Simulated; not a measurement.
**LaVO3: single-point calculation (part 1 of 2)**

- system: LaVO3 (20 atoms in the cell)
- method: DFT PBE+U, scalar-relativistic, plane waves, PAW, Ueff = 3.25 eV on V d, spin-polarised

The structure derives from an entry of the Crystallography Open Database. Figures and captions count atoms from 1; the log counts them from 0 in places.

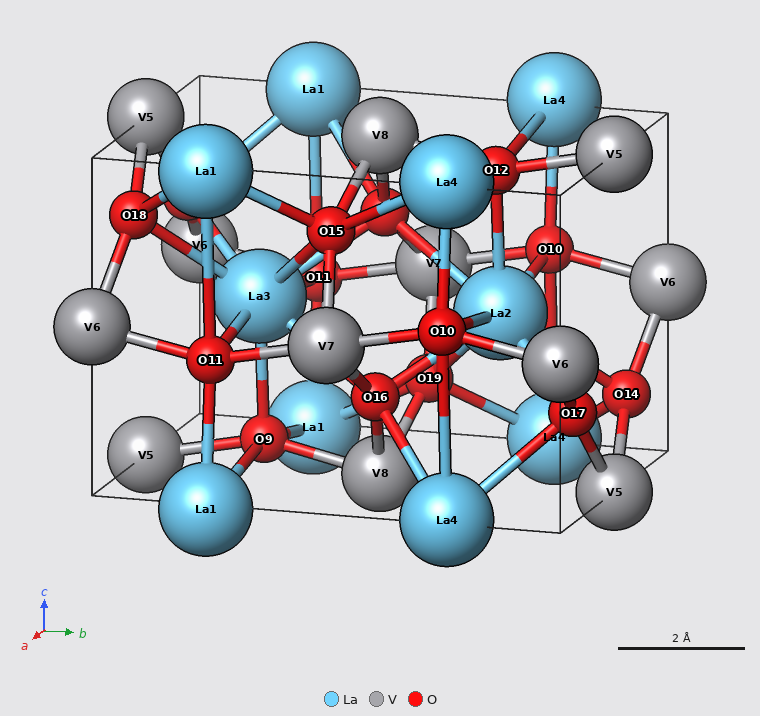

**Figure 1.** The structure as given in the input (ball-and-stick view of the cell of the calculation, seen slightly off an axis; atoms are numbered from 1 in the order of the input).

Key numbers:

```csv
quantity,value
outcome,converged
space group (tolerance 0.01 Å),Pnma (62)
electrons treated,168
free energy,−43478.9980 eV
Fermi energy,14.152 eV
gap on the k-point mesh,1.38 eV
net moment of the cell,8.00 μB
integrated absolute moment,8.33 μB
pressure,5.58 GPa
largest force (length of the vector),0.205 eV/Å
hardware,"4 threads of Intel Xeon @ 2.70GHz, 189 GiB of memory available, shared host"
wall time,3.8 min (CPU time 14 min)
peak memory,2 GiB
```

The electronic state found may not be the lowest one.

The input:
```yaml
crystal:
  lattice:
    - [5.5581, 0.0, 0.0]
    - [0.0, 7.83421, 0.0]
    - [0.0, 0.0, 5.54862]
  atoms:
    - { symbol: La, position: [0.0318, 0.25, 0.9954] }
    - { symbol: La, position: [0.4682, 0.75, 0.4954] }
    - { symbol: La, position: [0.5318, 0.25, 0.5046] }
    - { symbol: La, position: [0.9682, 0.75, 0.0046] }
    - { symbol: V, position: [0.5, 0.0, 0.0], spin: 2.0 }
    - { symbol: V, position: [0.0, 0.0, 0.5], spin: 2.0 }
    - { symbol: V, position: [0.0, 0.5, 0.5], spin: 2.0 }
    - { symbol: V, position: [0.5, 0.5, 0.0], spin: 2.0 }
    - { symbol: O, position: [0.4876, 0.25, 0.0724] }
    - { symbol: O, position: [0.0124, 0.75, 0.5724] }
    - { symbol: O, position: [0.9876, 0.25, 0.4276] }
    - { symbol: O, position: [0.5124, 0.75, 0.9276] }
    - { symbol: O, position: [0.2848, 0.0392, 0.7168] }
    - { symbol: O, position: [0.2152, 0.9608, 0.2168] }
    - { symbol: O, position: [0.7848, 0.4608, 0.7832] }
    - { symbol: O, position: [0.7152, 0.5392, 0.2832] }
    - { symbol: O, position: [0.7152, 0.9608, 0.2832] }
    - { symbol: O, position: [0.7848, 0.0392, 0.7832] }
    - { symbol: O, position: [0.2152, 0.5392, 0.2168] }
    - { symbol: O, position: [0.2848, 0.4608, 0.7168] }
basis:
  ecutwfc: 420
kpoints:
  mp_grid: { grid: [4, 4, 4] }
hamiltonian:
  xc: pbe
  hubbard: { sites: [{ species: V, l: d, u_eff: 3.25 }] }
scf:
  occupations: { method: gaussian, width: 0.1 }
  lower_state_search: "off"
output:
  forces: true
  stress: true
  eigenvalues: true
  populations: true
magnetization:
  spin_polarized: true
```

Launched with:
```bash
dft run input.yaml --threads 4 --pin off --max-ram 10240MiB --backend cpu --events-out ev --progress --plain --runs-dir out
```

The program's output:
```
La: projections on atomic orbitals take those of the free atom [Kr 4d10] 4f0 5s2 5p6 5d1 6s2, of charge +0.00 (hamiltonian.pseudopotentials.projection_atoms); the dataset's partial waves leave at most 1.9e-5 of an orbital's norm unspanned inside its sphere
V: projections on atomic orbitals take those of the free atom [Ne] 3s2 3p6 3d3 4s2, of charge +0.00 (hamiltonian.pseudopotentials.projection_atoms); the dataset's partial waves leave at most 5.8e-7 of an orbital's norm unspanned inside its sphere
O: projections on atomic orbitals take those of the free atom [He] 2s2 2p4, of charge +0.00 (hamiltonian.pseudopotentials.projection_atoms); the dataset's partial waves leave at most 1.9e-8 of an orbital's norm unspanned inside its sphere
Engine: dft, x86_64-unknown-linux-gnu
Pseudopotentials: kind: paw
Pseudopotential: La, paw, valence charge 11, recommended cutoff 420 eV (normal), La.paw
Pseudopotential: V, paw, valence charge 13, recommended cutoff 420 eV (normal), V.paw
Pseudopotential: O, paw, valence charge 6, recommended cutoff 420 eV (normal), O.paw
Functional definition: PBE
  parameter kappa = 0.804
  parameter beta = 0.06672455060314922
  exchange = pbe_x(kappa = kappa, mu = beta*pi^2/3)
  correlation = pbe_c(beta = beta)
Crystal: 20 atoms, lattice volume = 241.605 Å³
Basis set: ecut = 420 eV, 4751 PW (Γ), exchange–correlation on 80×108×80 points (8 copies of the dense FFT grid, shifted against one another)
Bands: 108, of which v1, the nominal top of the filled ones, is band 84 counted from 1 (83 counted from 0)
Symmetry: 8 space group operations
Space group: Pnma (ITA 62), of the structure as read, at distance tolerance 6.2e-5 Å
Magnetic group: BNS 62.441 (UNI 539), of the structure as read, at distance tolerance 6.2e-5 Å
k-points: 27 of 64
Non-local potential: La, projectors of the file, l = 0: 3, l = 1: 2, l = 2: 2, l = 3: 3
Non-local potential: V, projectors of the file, l = 0: 3, l = 1: 2, l = 2: 3, l = 3: 1
Non-local potential: O, projectors of the file, l = 0: 2, l = 1: 2, l = 2: 1
PAW form: soft (Blöchl's): semilocal exchange-correlation on the pseudo side does not see the compensation charge
PAW one-centre angular grid: La, 590 points (default); XC on 64 Gauss nodes
PAW one-centre angular grid: V, 590 points (default); XC on 64 Gauss nodes
PAW one-centre angular grid: O, 110 points (default); XC on 64 Gauss nodes
Initial density: superposition of atomic densities (chi_scale 0.1, normalization cell, long waves kept (reshape's long-wave potential 0.00 eV rms))
Starting moments: Σ|m| = 8 μB on 4 of 20 sites
Initial wavefunctions: pseudopotential atomic-orbital guess
Functional: x = pbe(κ = 0.804, μ = 0.2195149727645171), c = pbe(β = 0.06672455060314922)
SCF iter   1: F=—  HF=-43474.773937 eV  |F-HF|=—  |Δ(HF+E_count)|=         —  Δρ=3.46e-2 (↑3.46e-2 ↓2.77e-2)  dr2=5.94e0  dr2_m=5.32e-1  M=8.000 μB ∫|m|=9.139 μB  β_m=1.00  ethr=3.10e-3  ⟨swp⟩=4.0  Hψ=18613  notcnv=0
preconditioner: auto → Kerker (q_TF=auto, 2.568 Å⁻¹)  [metal: Δε(μ)=0.006 eV  Ē_g=10.437 eV  σ=0.100 eV  W_gap=0.04  n_scr=66 (ndim 8)  ℏωp=27.0 eV  f_vac=0.000  D(μ)=13.63/eV (n_scr^D=122)]
spin=Collinear: Kerker preconditioning applied to the charge; magnetization (m = ρ↑ − ρ↓) channel mixes plain (no charge-response kernel on spin).
SCF iter   2: F=—  HF=-43475.927255 eV  |F-HF|=—  |Δ(HF+E_count)|=    1.15e0  Δρ=1.77e-2 (↑1.77e-2 ↓1.60e-2)  dr2=2.16e0  dr2_m=2.59e-2  M=8.000 μB ∫|m|=9.220 μB  β_m=1.00  ethr=3.10e-3  ⟨swp⟩=3.2  Hψ=10029  notcnv=0  defer=492
SCF iter   3: F=—  HF=-43476.593835 eV  |F-HF|=—  |Δ(HF+E_count)|=   6.67e-1  Δρ=1.01e-2 (↑1.01e-2 ↓8.91e-3)  dr2=7.49e-1  dr2_m=7.66e-3  M=8.000 μB ∫|m|=9.127 μB  β_m=0.30  ethr=1.28e-3  ⟨swp⟩=4.4  Hψ=9381  notcnv=0  defer=491
SCF iter   4: F=—  HF=-43476.984562 eV  |F-HF|=—  |Δ(HF+E_count)|=   3.91e-1  Δρ=3.54e-3 (↑3.54e-3 ↓3.31e-3)  dr2=4.35e-2  dr2_m=8.74e-3  M=8.000 μB ∫|m|=9.060 μB  β_m=1.00  ethr=4.46e-4  ⟨swp⟩=4.9  Hψ=11906  notcnv=0  defer=576
SCF iter   5: F=—  HF=-43477.238652 eV  |F-HF|=—  |Δ(HF+E_count)|=   2.54e-1  Δρ=3.22e-3 (↑3.22e-3 ↓1.95e-3)  dr2=2.88e-2  dr2_m=4.50e-3  M=8.000 μB ∫|m|=9.032 μB  β_m=0.30  ethr=2.59e-5  ⟨swp⟩=2.8  Hψ=9132  notcnv=0  defer=693
SCF iter   6: F=—  HF=-43477.401679 eV  |F-HF|=—  |Δ(HF+E_count)|=   1.63e-1  Δρ=3.84e-3 (↑3.84e-3 ↓1.36e-3)  dr2=1.98e-2  dr2_m=9.15e-3  M=8.000 μB ∫|m|=9.004 μB  β_m=0.30  ethr=1.71e-5  ⟨swp⟩=2.6  Hψ=8155  notcnv=0  defer=673
SCF iter   7: F=—  HF=-43477.505830 eV  |F-HF|=—  |Δ(HF+E_count)|=   1.04e-1  Δρ=1.98e-3 (↑1.89e-3 ↓1.98e-3)  dr2=1.16e-3  dr2_m=7.81e-3  M=8.000 μB ∫|m|=8.974 μB  β_m=0.30  ethr=1.18e-5  ⟨swp⟩=2.9  Hψ=10871  notcnv=0  defer=645
SCF iter   8: F=—  HF=-43477.574448 eV  |F-HF|=—  |Δ(HF+E_count)|=   6.86e-2  Δρ=3.09e-3 (↑3.09e-3 ↓1.51e-3)  dr2=3.14e-3  dr2_m=1.13e-2  M=8.000 μB ∫|m|=8.947 μB  β_m=0.30  ethr=6.92e-7  ⟨swp⟩=2.6  Hψ=10799  notcnv=0  defer=626
SCF iter   9: F=—  HF=-43477.630569 eV  |F-HF|=—  |Δ(HF+E_count)|=   5.61e-2  Δρ=3.84e-3 (↑3.84e-3 ↓1.31e-3)  dr2=6.61e-3  dr2_m=1.39e-2  M=8.000 μB ∫|m|=8.917 μB  β_m=0.30  ethr=6.92e-7  ⟨swp⟩=2.7  Hψ=10670  notcnv=0  defer=579
SCF iter  10: F=—  HF=-43477.681102 eV  |F-HF|=—  |Δ(HF+E_count)|=   5.05e-2  Δρ=4.66e-3 (↑4.66e-3 ↓1.11e-3)  dr2=1.19e-2  dr2_m=1.72e-2  M=8.000 μB ∫|m|=8.883 μB  β_m=0.30  ethr=6.92e-7  ⟨swp⟩=2.5  Hψ=10253  notcnv=0  defer=576
SCF iter  11: F=—  HF=-43477.751613 eV  |F-HF|=—  |Δ(HF+E_count)|=   7.05e-2  Δρ=8.33e-3 (↑8.33e-3 ↓9.56e-4)  dr2=6.15e-2  dr2_m=3.37e-2  M=8.000 μB ∫|m|=8.830 μB  β_m=0.30  ethr=6.92e-7  ⟨swp⟩=2.5  Hψ=10395  notcnv=0  defer=574
SCF iter  12: F=—  HF=-43477.820297 eV  |F-HF|=—  |Δ(HF+E_count)|=   6.87e-2  Δρ=8.49e-3 (↑8.49e-3 ↓1.02e-3)  dr2=5.23e-2  dr2_m=4.34e-2  M=8.000 μB ∫|m|=8.785 μB  β_m=0.30  ethr=6.92e-7  ⟨swp⟩=3.2  Hψ=12929  notcnv=0  defer=564
SCF iter  13: F=—  HF=-43477.975832 eV  |F-HF|=—  |Δ(HF+E_count)|=   1.56e-1  Δρ=1.36e-2 (↑1.36e-2 ↓1.16e-3)  dr2=1.65e-1  dr2_m=8.76e-2  M=8.000 μB ∫|m|=8.719 μB  β_m=0.30  ethr=6.92e-7  ⟨swp⟩=2.5  Hψ=10317  notcnv=0  defer=567
SCF iter  14: F=—  HF=-43478.229269 eV  |F-HF|=—  |Δ(HF+E_count)|=   2.53e-1  Δρ=1.70e-2 (↑1.70e-2 ↓2.43e-3)  dr2=2.89e-1  dr2_m=1.19e-1  M=8.000 μB ∫|m|=8.652 μB  β_m=0.30  ethr=6.92e-7  ⟨swp⟩=2.6  Hψ=10785  notcnv=0  defer=569
SCF iter  15: F=—  HF=-43478.538256 eV  |F-HF|=—  |Δ(HF+E_count)|=   3.09e-1  Δρ=1.84e-2 (↑1.84e-2 ↓4.45e-3)  dr2=4.07e-1  dr2_m=1.10e-1  M=8.000 μB ∫|m|=8.580 μB  β_m=0.30  ethr=6.92e-7  ⟨swp⟩=2.5  Hψ=10803  notcnv=0  defer=569
SCF iter  16: F=—  HF=-43478.759942 eV  |F-HF|=—  |Δ(HF+E_count)|=   2.22e-1  Δρ=1.78e-2 (↑1.78e-2 ↓5.81e-3)  dr2=4.42e-1  dr2_m=8.18e-2  M=8.000 μB ∫|m|=8.519 μB  β_m=0.30  ethr=6.92e-7  ⟨swp⟩=2.9  Hψ=10663  notcnv=0  defer=576
Mixer restart at iter 16: flushing history
spin-set hold released at iteration 16 (site moments' squared step at or under half its running peak, from the soft ceiling on): the magnetisation degrees of freedom join the quasi-Newton model from the next iteration; the mixer history was flushed
SCF iter  17: F=—  HF=-43478.792044 eV  |F-HF|=—  |Δ(HF+E_count)|=   3.21e-2  Δρ=1.32e-2 (↑1.32e-2 ↓4.20e-3)  dr2=2.33e-1  dr2_m=4.73e-2  M=8.000 μB ∫|m|=8.483 μB  β_m=0.65  ethr=6.92e-7  ⟨swp⟩=3.1  Hψ=13667  notcnv=0  defer=580
SCF iter  18: F=—  HF=-43478.928004 eV  |F-HF|=—  |Δ(HF+E_count)|=   1.36e-1  Δρ=3.09e-3 (↑3.09e-3 ↓7.34e-4)  dr2=1.84e-2  dr2_m=3.98e-3  M=8.000 μB ∫|m|=8.361 μB  β_m=0.79  ethr=6.92e-7  ⟨swp⟩=4.0  Hψ=16608  notcnv=0  defer=627
SCF iter  19: F=—  HF=-43478.943980 eV  |F-HF|=—  |Δ(HF+E_count)|=   1.60e-2  Δρ=1.58e-3 (↑1.58e-3 ↓1.10e-3)  dr2=6.42e-3  dr2_m=1.37e-3  M=8.000 μB ∫|m|=8.338 μB  β_m=0.90  ethr=6.92e-7  ⟨swp⟩=3.1  Hψ=12439  notcnv=0  defer=714
SCF iter  20: F=—  HF=-43478.950177 eV  |F-HF|=—  |Δ(HF+E_count)|=   6.20e-3  Δρ=8.05e-4 (↑8.05e-4 ↓3.76e-4)  dr2=1.06e-3  dr2_m=3.26e-4  M=8.000 μB ∫|m|=8.321 μB  β_m=0.95  ethr=6.92e-7  ⟨swp⟩=2.6  Hψ=10479  notcnv=0  defer=740
SCF iter  21: F=—  HF=-43478.953323 eV  |F-HF|=—  |Δ(HF+E_count)|=   3.15e-3  Δρ=4.76e-4 (↑4.76e-4 ↓7.53e-5)  dr2=2.19e-4  dr2_m=1.18e-4  M=8.000 μB ∫|m|=8.312 μB  β_m=0.97  ethr=6.33e-7  ⟨swp⟩=2.5  Hψ=10129  notcnv=0  defer=740
SCF iter  22: F=—  HF=-43478.954679 eV  |F-HF|=—  |Δ(HF+E_count)|=   1.36e-3  Δρ=4.56e-4 (↑4.56e-4 ↓6.86e-5)  dr2=1.94e-4  dr2_m=1.11e-4  M=8.000 μB ∫|m|=8.311 μB  β_m=0.99  ethr=1.30e-7  ⟨swp⟩=2.5  Hψ=9832  notcnv=0  defer=740
SCF iter  23: F=—  HF=-43478.956459 eV  |F-HF|=—  |Δ(HF+E_count)|=   1.78e-3  Δρ=4.51e-4 (↑4.51e-4 ↓4.68e-5)  dr2=1.69e-4  dr2_m=1.10e-4  M=8.000 μB ∫|m|=8.312 μB  β_m=0.99  ethr=1.15e-7  ⟨swp⟩=3.0  Hψ=10110  notcnv=0  defer=740
SCF iter  24: F=—  HF=-43478.958450 eV  |F-HF|=—  |Δ(HF+E_count)|=   1.99e-3  Δρ=4.48e-4 (↑4.48e-4 ↓4.48e-5)  dr2=1.62e-4  dr2_m=1.09e-4  M=8.000 μB ∫|m|=8.312 μB  β_m=0.23  ethr=1.00e-7  ⟨swp⟩=3.0  Hψ=10403  notcnv=0  defer=740
SCF iter  25: F=—  HF=-43478.959613 eV  |F-HF|=—  |Δ(HF+E_count)|=   1.16e-3  Δρ=4.45e-4 (↑4.45e-4 ↓3.38e-5)  dr2=1.54e-4  dr2_m=1.08e-4  M=8.000 μB ∫|m|=8.313 μB  β_m=1.00  ethr=9.67e-8  ⟨swp⟩=2.5  Hψ=9428  notcnv=0  defer=740
SCF iter  26: F=—  HF=-43478.961396 eV  |F-HF|=—  |Δ(HF+E_count)|=   1.78e-3  Δρ=4.44e-4 (↑4.44e-4 ↓2.90e-5)  dr2=1.54e-4  dr2_m=1.08e-4  M=8.000 μB ∫|m|=8.313 μB  β_m=0.12  ethr=9.18e-8  ⟨swp⟩=3.0  Hψ=10241  notcnv=0  defer=740
SCF iter  27: F=—  HF=-43478.962432 eV  |F-HF|=—  |Δ(HF+E_count)|=   1.04e-3  Δρ=4.45e-4 (↑4.45e-4 ↓3.19e-5)  dr2=1.55e-4  dr2_m=1.09e-4  M=8.000 μB ∫|m|=8.313 μB  β_m=1.00  ethr=9.18e-8  ⟨swp⟩=2.4  Hψ=9261  notcnv=0  defer=740
SCF iter  28: F=—  HF=-43478.965692 eV  |F-HF|=—  |Δ(HF+E_count)|=   3.26e-3  Δρ=4.43e-4 (↑4.43e-4 ↓3.15e-5)  dr2=1.58e-4  dr2_m=1.07e-4  M=8.000 μB ∫|m|=8.314 μB  β_m=1.00  ethr=9.18e-8  ⟨swp⟩=3.1  Hψ=10999  notcnv=0  defer=740
SCF iter  29: F=—  HF=-43478.969838 eV  |F-HF|=—  |Δ(HF+E_count)|=   4.15e-3  Δρ=4.46e-4 (↑4.46e-4 ↓3.01e-5)  dr2=1.57e-4  dr2_m=1.09e-4  M=8.000 μB ∫|m|=8.314 μB  β_m=0.29  ethr=9.18e-8  ⟨swp⟩=3.4  Hψ=11982  notcnv=0  defer=740
SCF iter  30: F=—  HF=-43478.972605 eV  |F-HF|=—  |Δ(HF+E_count)|=   2.77e-3  Δρ=4.24e-4 (↑4.24e-4 ↓3.18e-5)  dr2=1.45e-4  dr2_m=9.89e-5  M=8.000 μB ∫|m|=8.314 μB  β_m=0.17  ethr=9.18e-8  ⟨swp⟩=3.0  Hψ=10884  notcnv=0  defer=746
SCF iter  31: F=—  HF=-43478.975802 eV  |F-HF|=—  |Δ(HF+E_count)|=   3.20e-3  Δρ=5.56e-4 (↑5.56e-4 ↓6.02e-5)  dr2=2.67e-4  dr2_m=1.63e-4  M=8.000 μB ∫|m|=8.317 μB  β_m=0.21  ethr=8.60e-8  ⟨swp⟩=3.2  Hψ=12275  notcnv=0  defer=746
SCF iter  32: F=—  HF=-43478.981663 eV  |F-HF|=—  |Δ(HF+E_count)|=   5.86e-3  Δρ=3.78e-4 (↑3.78e-4 ↓6.41e-5)  dr2=1.44e-4  dr2_m=7.97e-5  M=8.000 μB ∫|m|=8.315 μB  β_m=1.00  ethr=8.60e-8  ⟨swp⟩=3.5  Hψ=13536  notcnv=0  defer=755
SCF iter  33: F=—  HF=-43478.984659 eV  |F-HF|=—  |Δ(HF+E_count)|=   3.00e-3  Δρ=3.51e-4 (↑3.51e-4 ↓4.36e-5)  dr2=1.11e-4  dr2_m=6.67e-5  M=8.000 μB ∫|m|=8.314 μB  β_m=0.50  ethr=8.60e-8  ⟨swp⟩=3.1  Hψ=11965  notcnv=0  defer=766
SCF iter  34: F=—  HF=-43478.978970 eV  |F-HF|=—  |Δ(HF+E_count)|=   5.69e-3  Δρ=1.97e-3 (↑1.97e-3 ↓5.11e-5)  dr2=3.25e-3  dr2_m=2.16e-3  M=8.000 μB ∫|m|=8.322 μB  β_m=0.35  ethr=6.60e-8  ⟨swp⟩=3.8  Hψ=14743  notcnv=0  defer=771  recentre
SCF iter  35: F=—  HF=-43478.989651 eV  |F-HF|=—  |Δ(HF+E_count)|=   1.07e-2  Δρ=8.43e-4 (↑8.43e-4 ↓4.61e-5)  dr2=6.20e-4  dr2_m=3.94e-4  M=8.000 μB ∫|m|=8.316 μB  β_m=0.08  ethr=6.60e-8  ⟨swp⟩=3.4  Hψ=12950  notcnv=0  defer=792
SCF iter  36: F=—  HF=-43478.991521 eV  |F-HF|=—  |Δ(HF+E_count)|=   1.87e-3  Δρ=9.95e-4 (↑9.95e-4 ↓1.14e-4)  dr2=9.91e-4  dr2_m=5.48e-4  M=8.000 μB ∫|m|=8.314 μB  β_m=0.07  ethr=6.60e-8  ⟨swp⟩=3.4  Hψ=12794  notcnv=0  defer=798
SCF iter  37: F=—  HF=-43478.995444 eV  |F-HF|=—  |Δ(HF+E_count)|=   3.92e-3  Δρ=8.77e-4 (↑8.77e-4 ↓1.96e-4)  dr2=8.56e-4  dr2_m=4.02e-4  M=8.000 μB ∫|m|=8.314 μB  β_m=0.39  ethr=6.60e-8  ⟨swp⟩=3.7  Hψ=15121  notcnv=0  defer=799
SCF iter  38: F=—  HF=-43478.947959 eV  |F-HF|=—  |Δ(HF+E_count)|=   4.75e-2  Δρ=4.14e-3 (↑4.14e-3 ↓9.99e-5)  dr2=1.37e-2  dr2_m=9.57e-3  M=8.000 μB ∫|m|=8.292 μB  β_m=0.31  ethr=6.60e-8  ⟨swp⟩=4.2  Hψ=16037  notcnv=0  defer=831  recentre
SCF iter  39: F=—  HF=-43478.988110 eV  |F-HF|=—  |Δ(HF+E_count)|=   4.02e-2  Δρ=4.56e-4 (↑4.56e-4 ↓2.71e-5)  dr2=1.68e-4  dr2_m=1.14e-4  M=8.000 μB ∫|m|=8.315 μB  β_m=0.41  ethr=6.60e-8  ⟨swp⟩=4.6  Hψ=19419  notcnv=0  defer=832
SCF iter  40: F=—  HF=-43478.992507 eV  |F-HF|=—  |Δ(HF+E_count)|=   4.40e-3  Δρ=2.56e-4 (↑2.56e-4 ↓1.28e-5)  dr2=4.77e-5  dr2_m=3.57e-5  M=8.000 μB ∫|m|=8.313 μB  β_m=0.70  ethr=6.60e-8  ⟨swp⟩=3.5  Hψ=13555  notcnv=0  defer=820
SCF iter  41: F=—  HF=-43478.994490 eV  |F-HF|=—  |Δ(HF+E_count)|=   1.98e-3  Δρ=2.78e-4 (↑2.78e-4 ↓1.72e-5)  dr2=5.64e-5  dr2_m=4.22e-5  M=8.000 μB ∫|m|=8.311 μB  β_m=0.85  ethr=2.84e-8  ⟨swp⟩=3.5  Hψ=14236  notcnv=0  defer=837
SCF iter  42: F=—  HF=-43478.994859 eV  |F-HF|=—  |Δ(HF+E_count)|=   3.69e-4  Δρ=2.13e-4 (↑2.13e-4 ↓1.61e-5)  dr2=3.40e-5  dr2_m=2.51e-5  M=8.000 μB ∫|m|=8.312 μB  β_m=0.37  ethr=2.84e-8  ⟨swp⟩=2.5  Hψ=10243  notcnv=0  defer=837
SCF iter  43: F=—  HF=-43478.996598 eV  |F-HF|=—  |Δ(HF+E_count)|=   1.74e-3  Δρ=1.75e-4 (↑1.75e-4 ↓3.47e-5)  dr2=3.96e-5  dr2_m=1.66e-5  M=8.000 μB ∫|m|=8.311 μB  β_m=0.96  ethr=2.02e-8  ⟨swp⟩=3.7  Hψ=14238  notcnv=0  defer=837
SCF iter  44: F=—  HF=-43478.997454 eV  |F-HF|=—  |Δ(HF+E_count)|=   8.56e-4  Δρ=3.02e-4 (↑3.02e-4 ↓3.83e-5)  dr2=1.08e-4  dr2_m=4.91e-5  M=8.000 μB ∫|m|=8.310 μB  β_m=0.98  ethr=2.02e-8  ⟨swp⟩=3.8  Hψ=15192  notcnv=0  defer=847  recentre
```
